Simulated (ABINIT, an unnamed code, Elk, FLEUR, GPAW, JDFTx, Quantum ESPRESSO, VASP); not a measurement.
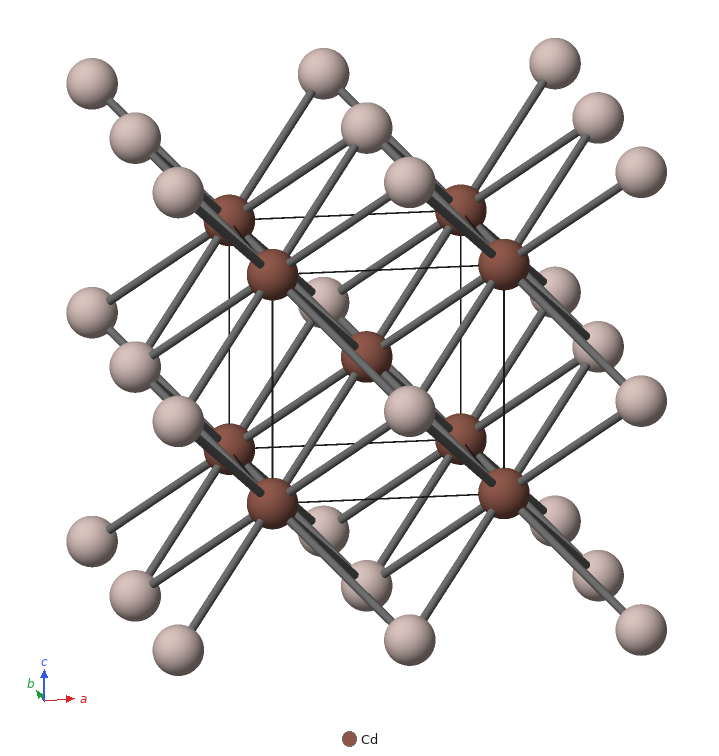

Cd, body-centred cubic (W type), space group Im-3m (No. 229), a = 3.569 Å, b = 3.569 Å, c = 3.569 Å, α = 90.00°, β = 90.00°, γ = 90.00° (22.72 Å³/atom). This ball-and-stick model is shown slightly off an axis. The outline marks the conventional unit cell. Bonded neighbours in the next cells are drawn too, in fainter colours. The cell is a structure listed in the Materials Project. This isn't the form of Cd at room conditions, which is hcp.

The cell was scaled uniformly, at fixed shape and fractional positions, in eight programs or potential sets. Alike in all runs: functional PBE; k mesh 10 × 10 × 10 on the run's cell of 1 atom; occupations fermi-dirac, width 0.05 eV; no spin polarisation; no spin-orbit coupling.

Energies from VASP (PBE potentials, release 64 Cd):

```tsv
volume (Å³/atom)	E − E(lowest point) (meV/atom)
21.360	27.66
21.815	16.66
22.269	8.83
22.724	3.67
23.178	0.81
23.633	0.00
24.087	1.05
```

> Fit a third-order Birch-Murnaghan equation of state to these points.

V0 = 23.59 Å³/atom (a0 = 3.614 Å), B0 = 33.0 GPa and B0′ = 6.2. V0 lies 3.8 % above the volume of the cell as given.

The same fit in all programs:

| program | V0 (Å³/atom) | a0 (Å) | B0 (GPa) | B0′ |
| --- | --- | --- | --- | --- |
| VASP (PBE potentials, release 64 Cd) | 23.59 | 3.614 | 33.0 | 6.2 |
| Quantum ESPRESSO (SSSP 1.3 efficiency) | ? | ? | ? | ? |
| Elk (all-electron) | 23.45 | 3.606 | 32.9 | 6.4 |
| JDFTx (PseudoDojo 0.5 standard with smoothed tails) | 23.54 | 3.611 | 32.9 | 6.1 |
| unnamed-code LAPW (all-electron) | 23.45 | 3.606 | 33.3 | 6.1 |
| FLEUR (all-electron) | 23.44 | 3.606 | 34.1 | 5.5 |
| ABINIT (JTH PAW PBE v2.0) | 23.46 | 3.607 | 33.1 | 6.1 |
| GPAW (PAW data 1.2.1) | 23.17 | 3.592 | 34.3 | 6.5 |

> What does Quantum ESPRESSO (SSSP 1.3 efficiency) give?

V0 = 23.40 Å³/atom, a0 = 3.604 Å, B0 = 33.9 GPa and B0′ = 6.3. The other rows span 23.17 to 23.59 Å³/atom and 32.9 to 34.3 GPa.

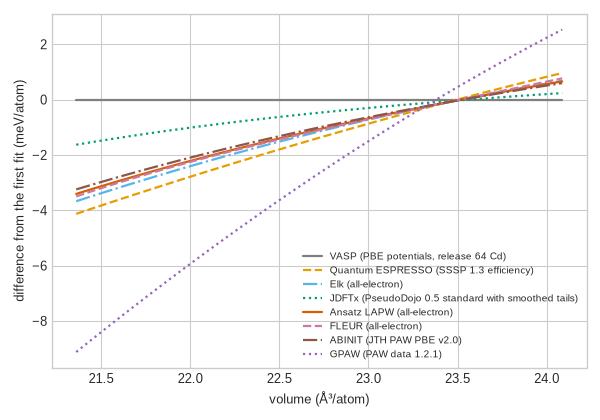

Each fitted curve, counted from its own minimum, less that of VASP (PBE potentials, release 64 Cd). With one functional throughout, the spread comes from potentials, basis sets and numerical settings; B0′ is uncertain by a few tenths over so narrow a range.

Wall-clock: PBE equation of state in the unnamed code, 33 s on one thread. The hosts were shared, and the unnamed code was a development build. The version of Quantum ESPRESSO was 7.5.
